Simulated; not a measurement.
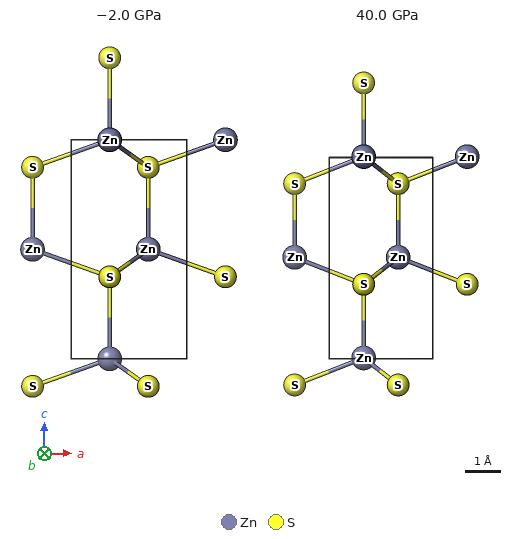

Crystalline ZnS (set up in P6_3mc), relaxed (cell and atoms) at several target pressures. The picture shows the first and the last member. The picture is a ball-and-stick view of the cell of the calculation, seen along the b axis.

Computed with an electronic-structure code: DFT r2SCAN, scalar-relativistic, plane waves, PAW. Set-up: plane-wave cutoff 500 eV; k-point mesh 6 × 6 × 4; occupations gaussian; smearing width 0.02 eV; no spin polarisation; cell and atoms relaxed; force threshold 0.008 eV/Å.

| pressure (GPa) | volume (Å³/atom) | a (Å) | c (Å) | band gap (eV) |
| --- | --- | --- | --- | --- |
| −2.0 | 20.127 | 3.842 | 6.298 | 2.65 |
| 0.0 | 19.590 | 3.807 | 6.245 | 2.78 |
| 2.0 | 19.119 | 3.775 | 6.198 | 2.89 |
| 5.0 | 18.502 | 3.732 | 6.135 | 3.05 |
| 10.0 | ? | ? | ? | ? |
| 20.0 | 16.441 | 3.578 | 5.930 | 3.59 |
| 40.0 | 14.805 | 3.437 | 5.789 | 3.16 |

Fill in the missing row.

Murnaghan's form V = V₀(1 + B′P/B₀)^(−1/B′), with V₀ = 19.590 Å³ from the row at zero pressure, fits the other rows with B₀ = 78.9 GPa and B′ = 3.91 (largest miss 0.015 Å³). At 10.0 GPa it gives 19.590 × (1 + 3.91 × 10.0/78.9)^(−1/3.91) = 17.674 Å³ per atom. The calculation gives 17.684 Å³/atom (a = 3.673 Å, c = 6.053 Å). The estimate is 0.010 Å³/atom too low. For the gap a parabola through the rows 0.0, 2.0, 5.0 gives 3.30 eV, and the calculation 3.26 eV (semilocal gaps, lower than measured ones as a rule). From the first member to the last: S–Zn 2.359 → 2.119 Å.

The whole series:

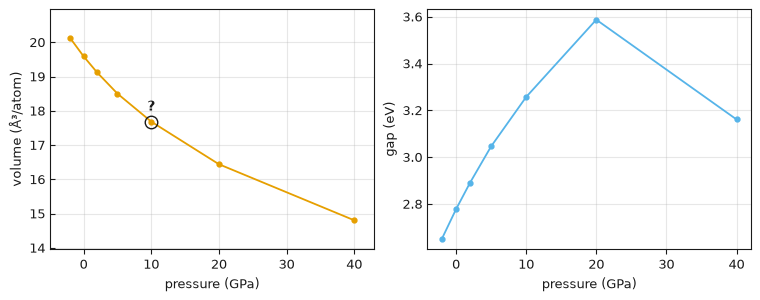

Whether another phase lies lower wasn't checked.

Cost: 7 of the runs behind this (inputs of 4 atoms) needed 35 to 76 s of wall time each (median 57 s), on one thread of Arm Neoverse V1 or Intel Xeon at 2.5 GHz (Skylake/Cascade Lake). For example: r2SCAN cell relaxation, 43 s. Launch command: `dft run input.yaml --threads 1 --pin off --max-ram 2560MiB --backend cpu --events-out ev --progress --plain --runs-dir out`. The hosts were shared, so the times are rough. The program was a development build.
